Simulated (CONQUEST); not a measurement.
## Geometry relaxation of CdO (part 2 of 2)

Continued. System: CdO (P1, 4 atoms in the cell). Method: Kohn-Sham DFT of a periodic cell, PBEsol, PseudoDojo NC PBEsol, no spin polarisation (CONQUEST 1.3); 4×4×3 k-mesh, fermi-dirac of 0.2 eV. The structure derives from an entry of the Crystallography Open Database. The settings are looser than a standard set-up, so the numbers are not reference values.

Geometry of the input (Å; fractional positions):
```
3.3227  0.0000  0.0000
0.0000  3.3227  0.0000
0.0000  0.0000  4.6990
Cd 0.0512  0.9851  0.9865
Cd 0.5512  0.4851  0.4865
O  0.0478  0.0301  0.4833
O  0.5478  0.5301  0.9833
```

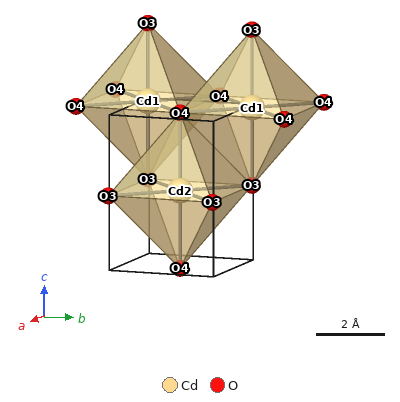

**Figure 1.** The geometry at step 1 of the log (polyhedral view of the cell of the calculation, seen slightly off an axis; polyhedra are completed across the faces of the cell; atoms are numbered from 1 in the order of the input).

**Log, continued**
```
          Free Energy (E-TS)               :      -383.317317174788286 Ha
      PulayMixSC: Pulay iteration     4 residual:              0.48767E-05
          Harris-Foulkes Energy            :      -383.316765237842446 Ha
          Free Energy (E-TS)               :      -383.317317382054910 Ha
      PulayMixSC: Pulay iteration     5 residual:              0.21788E-06
      PulayMixSC: Reached SCF tolerance of  0.21788E-06 after      5 iterations
      | Number of electrons      =        52.000020
      | GS Energy as E-(1/2)TS   =      -383.317041309948650 Ha
      | Free Energy as E-TS      =      -383.317317382054910 Ha
      |* Harris-Foulkes energy   =      -383.316765237842446 Ha
      |* DFT total energy        =      -383.316765237779578 Ha
      get_E_and_F: Change in energy during last step of electronic optimisation:  0.43712E-07
      PulayMixSC: Starting Pulay mixing, A_up =  0.500 A_dn =  0.500
      PulayMixSC: Spin non-polarised calculation.
          Harris-Foulkes Energy            :      -383.317809376565492 Ha
          Free Energy (E-TS)               :      -383.318366483367925 Ha
      PulayMixSC: Pulay iteration     1 residual:              0.26013E-03
          Harris-Foulkes Energy            :      -383.317647558750423 Ha
          Free Energy (E-TS)               :      -383.318203610804346 Ha
      PulayMixSC: Pulay iteration     2 residual:              0.74433E-04
          Harris-Foulkes Energy            :      -383.317639589300825 Ha
          Free Energy (E-TS)               :      -383.318195567206772 Ha
      PulayMixSC: Pulay iteration     3 residual:              0.17350E-04
          Harris-Foulkes Energy            :      -383.317639742893277 Ha
          Free Energy (E-TS)               :      -383.318195087363165 Ha
      PulayMixSC: Pulay iteration     4 residual:              0.33615E-05
          Harris-Foulkes Energy            :      -383.317639449307990 Ha
          Free Energy (E-TS)               :      -383.318195119746861 Ha
      PulayMixSC: Pulay iteration     5 residual:              0.81551E-06
      PulayMixSC: Reached SCF tolerance of  0.81551E-06 after      5 iterations
      | Number of electrons      =        52.000023
      | GS Energy as E-(1/2)TS   =      -383.317917284527425 Ha
      | Free Energy as E-TS      =      -383.318195119746861 Ha
      |* Harris-Foulkes energy   =      -383.317639449307990 Ha
      |* DFT total energy        =      -383.317639441786469 Ha
      get_E_and_F: Change in energy during last step of electronic optimisation:  0.29359E-06
      PulayMixSC: Starting Pulay mixing, A_up =  0.500 A_dn =  0.500
      PulayMixSC: Spin non-polarised calculation.
          Harris-Foulkes Energy            :      -383.314476501892671 Ha
          Free Energy (E-TS)               :      -383.315014538206356 Ha
      PulayMixSC: Pulay iteration     1 residual:              0.52547E-03
          Harris-Foulkes Energy            :      -383.313782018405050 Ha
          Free Energy (E-TS)               :      -383.314328030736760 Ha
      PulayMixSC: Pulay iteration     2 residual:              0.15812E-03
          Harris-Foulkes Energy            :      -383.313756948551145 Ha
          Free Energy (E-TS)               :      -383.314292261583489 Ha
      PulayMixSC: Pulay iteration     3 residual:              0.57103E-04
          Harris-Foulkes Energy            :      -383.313744005470767 Ha
          Free Energy (E-TS)               :      -383.314284326492043 Ha
      PulayMixSC: Pulay iteration     4 residual:              0.24484E-04
          Harris-Foulkes Energy            :      -383.313745553181434 Ha
          Free Energy (E-TS)               :      -383.314285348963665 Ha
      PulayMixSC: Pulay iteration     5 residual:              0.24157E-04
          Harris-Foulkes Energy            :      -383.313743798567373 Ha
          Free Energy (E-TS)               :      -383.314283301441549 Ha
      PulayMixSC: Pulay iteration     6 residual:              0.78746E-06
      PulayMixSC: Reached SCF tolerance of  0.78746E-06 after      6 iterations
      | Number of electrons      =        52.000022
      | GS Energy as E-(1/2)TS   =      -383.314013550004461 Ha
      | Free Energy as E-TS      =      -383.314283301441549 Ha
      |* Harris-Foulkes energy   =      -383.313743798567373 Ha
      |* DFT total energy        =      -383.313743796906635 Ha
      get_E_and_F: Change in energy during last step of electronic optimisation:  0.17546E-05

      safemin: Interpolating minimum

      PulayMixSC: Starting Pulay mixing, A_up =  0.500 A_dn =  0.500
      PulayMixSC: Spin non-polarised calculation.
          Harris-Foulkes Energy            :      -383.318346728718950 Ha
          Free Energy (E-TS)               :      -383.318908591247634 Ha
      PulayMixSC: Pulay iteration     1 residual:              0.52915E-03
          Harris-Foulkes Energy            :      -383.317680117850614 Ha
          Free Energy (E-TS)               :      -383.318237274481191 Ha
      PulayMixSC: Pulay iteration     2 residual:              0.15280E-03
          Harris-Foulkes Energy            :      -383.317643503594695 Ha
          Free Energy (E-TS)               :      -383.318200513507179 Ha
      PulayMixSC: Pulay iteration     3 residual:              0.36573E-04
          Harris-Foulkes Energy            :      -383.317644426742561 Ha
          Free Energy (E-TS)               :      -383.318198930849519 Ha
      PulayMixSC: Pulay iteration     4 residual:              0.12837E-04
          Harris-Foulkes Energy            :      -383.317643199679594 Ha
          Free Energy (E-TS)               :      -383.318198817545237 Ha
      PulayMixSC: Pulay iteration     5 residual:              0.34526E-05
          Harris-Foulkes Energy            :      -383.317642797706981 Ha
          Free Energy (E-TS)               :      -383.318198481877516 Ha
      PulayMixSC: Pulay iteration     6 residual:              0.95699E-06
      PulayMixSC: Reached SCF tolerance of  0.95699E-06 after      6 iterations
      | Number of electrons      =        52.000024
      | GS Energy as E-(1/2)TS   =      -383.317920639792248 Ha
      | Free Energy as E-TS      =      -383.318198481877516 Ha
      |* Harris-Foulkes energy   =      -383.317642797706981 Ha
      |* DFT total energy        =      -383.317642790928630 Ha

      force: Forces on atoms (Ha/a0)
      force:  Atom   X              Y              Z
      force:     1  -0.0000317166  -0.0001622472  -0.0001263923
      force:     2  -0.0000317465  -0.0001622092  -0.0001262205
      force:     3  -0.0005518198   0.0004831325   0.0000689550
      force:     4  -0.0005518090   0.0004831183   0.0000689372

      force: Maximum force :        0.00055182(Ha/a0) on atom         3 in x direction
      force: Force Residual:        0.00054127 Ha/a0
      force: Total stress:         -6.86514922    -0.03646163     0.01529068 GPa
                            -0.03646163    -6.82331623    -0.00351980
                             0.01529068    -0.00351980    -6.97380861
      force: Average pressure:      6.88742469 GPa

      get_E_and_F: Change in energy during last step of electronic optimisation:  0.40197E-06
      safemin: exit after    7 iterations with energy     -383.3176427977 Ha

      Simulation cell dimensions:     6.2790 a0 x     6.2790 a0 x     8.8798 a0

      Atomic coordinates (a0)
         Atom         X         Y         Z  Species
            1    0.3062    0.0469    8.7484        1
            2    3.4457    3.1864    4.3085        1
            3    0.3062    0.0476    4.3048        2
            4    3.4457    3.1871    8.7447        2

    GeomOpt - Iter:    1 MaxF:   0.00055182 Ha/a0 E:    -383.31764280 Ha dE:    -0.00372651 Ha

    Force Residual:              0.00054127 Ha/a0
    Maximum force:               0.00055182 Ha/a0
    Force tolerance:             0.00100000 Ha/a0
    Energy change:              -0.00372651 Ha

    GeomOpt converged in    1 iterations
    cg_run: maximum force below threshold:      0.00055 Ha/a0

    BIBLIOGRAPHY: Please consider citing the following references in the conquest.bib file

    CONQUEST:         Bowler2002pt, Miyazaki2004, Nakata2020
    Basis:            Bowler2019
    DM:               Bowler:2006xr
    Pseudopotentials: Hamann2013, Bowler2019
    XC references from LibXC:
```

**File coord_next.dat**
```
      6.27898310159999973      0.00000000000000000      0.00000000000000000
      0.00000000000000000      6.27898310159999973      0.00000000000000000
      0.00000000000000000      0.00000000000000000      8.87982305959999962
       4
      0.30620754871649308      0.04690018782957051      8.74841701930101578     1  T  T  T
      3.44569909951660813      3.18639173862873371      4.30850548950708667     1  T  T  T
      0.30619493820781019      0.04764754376356001      4.30477890979945332     2  T  T  T
      3.44568648900775720      3.18713909456362154      8.74469043959911474     2  T  T  T
```

**Trajectory as extended XYZ (Å, eV, eV/Å), 2 frames, from step=0 to step=1**
```
4
Lattice="3.3227 0.0000 0.0000 0.0000 3.3227 0.0000 0.0000 0.0000 4.6990" Properties=species:S:1:pos:R:3:forces:R:3 step=0 energy=-10430.50303
Cd    0.1700    3.2730    4.6356   -0.0706   0.6577  -0.0542
Cd    1.8314    1.6117    2.2861   -0.0706   0.6577  -0.0542
O     0.1587    0.0999    2.2712    0.0298  -0.6596   0.0604
O     1.8200    1.7612    4.6207    0.0298  -0.6596   0.0604
4
Lattice="3.3227 0.0000 0.0000 0.0000 3.3227 0.0000 0.0000 0.0000 4.6990" Properties=species:S:1:pos:R:3:forces:R:3 step=1 energy=-10430.60443
Cd    0.1620    0.0248    4.6295   -0.0016  -0.0083  -0.0065
Cd    1.8234    1.6862    2.2800   -0.0016  -0.0083  -0.0065
O     0.1620    0.0252    2.2780   -0.0284   0.0248   0.0035
O     1.8234    1.6866    4.6275   -0.0284   0.0248   0.0035
```

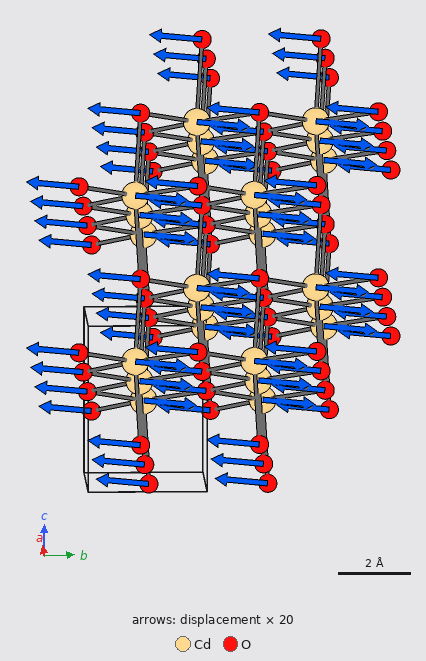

**Figure 2.** The starting structure with the displacements as blue arrows, magnified 20 times (ball-and-stick view of the cell of the calculation, repeated 3 × 2 × 2, seen at an oblique angle). The largest moves, 0.075 Å, are those of Cd1, Cd2, O3 and O4. By element the largest moves are O 0.075 Å, Cd 0.075 Å. The cell doesn't change. Among the contacts that change: Cd1–O4 2.465 → 2.350 Å, Cd1–O3 2.369 → 2.351 Å. Among the angles that change: O4–Cd2–O4 172.7° → 180.0°, Cd1–O3–Cd1 172.7° → 180.0°, Cd2–O3–Cd2 174.4° → 179.9°. The space group (tolerance 0.01 Å) goes from P1 (No. 1) to Fm-3m (No. 225). The energy falls by 25.4 meV per atom in 1 geometry step. The largest force component goes from 0.66 to 0.028 eV/Å. (Atoms are counted from 1 in the order of the input.)

Launch command: `Conquest`.
